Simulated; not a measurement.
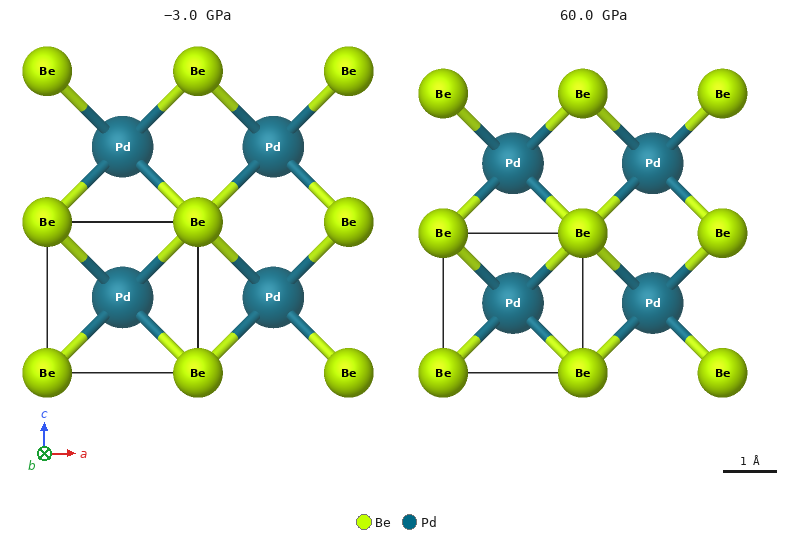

A crystal of BePd (set up in Pm-3m), relaxed (cell and atoms) at several target pressures. The picture shows the first and the last member. The picture is a ball-and-stick view of the cell of the calculation, repeated 2 × 1 × 2 with one cell outlined, seen along the b axis.

Computed with an electronic-structure code: DFT PBE, scalar-relativistic, plane waves, PAW. Set-up: plane-wave cutoff 420 eV; k-point mesh 14 × 14 × 14 at −3.0 to 15.0, 16 × 16 × 16 at 30.0 and 60.0 GPa; occupations gaussian; smearing width 0.1 eV; no spin polarisation; cell and atoms relaxed; force threshold 0.008 eV/Å.

```
pressure (GPa)  volume (Å³/atom)  a (Å)
          −3.0            11.522  2.846
           0.0            11.318  2.829
           3.0            11.131  2.813
           8.0                 ?      ?
          15.0            10.520  2.761
          30.0             9.951  2.710
          60.0             9.151  2.635
```

Fill in the missing row.

Answer. Murnaghan's form V = V₀(1 + B′P/B₀)^(−1/B′), with V₀ = 11.318 Å³ from the row at zero pressure, fits the other rows with B₀ = 176 GPa and B′ = 4.16 (largest miss 0.002 Å³). At 8.0 GPa it gives 11.318 × (1 + 4.16 × 8.0/176)^(−1/4.16) = 10.856 Å³ per atom. The calculation gives 10.855 Å³/atom (a = 2.790 Å). The estimate is 0.001 Å³/atom too high. From the first member to the last: Pd–Pd 2.846 → 2.635 Å, Be–Pd 2.464 → 2.282 Å.

The whole series:

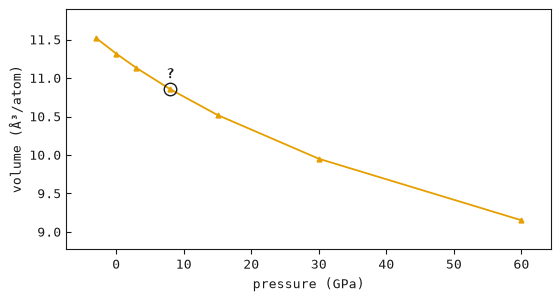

Cost: 7 of the runs behind this (inputs of 2 atoms) took 5.2 to 9.3 s of wall time each (median 7.2 s), on one thread of Arm Neoverse V1 (where recorded). For example: PBE cell relaxation, 9.3 s. Launch command of the longest: `dft run input.yaml --threads 1 --pin off --max-ram 2560MiB --backend cpu --events-out ev --progress --plain --runs-dir out`. Some hosts were shared with other jobs. The program was a development build.
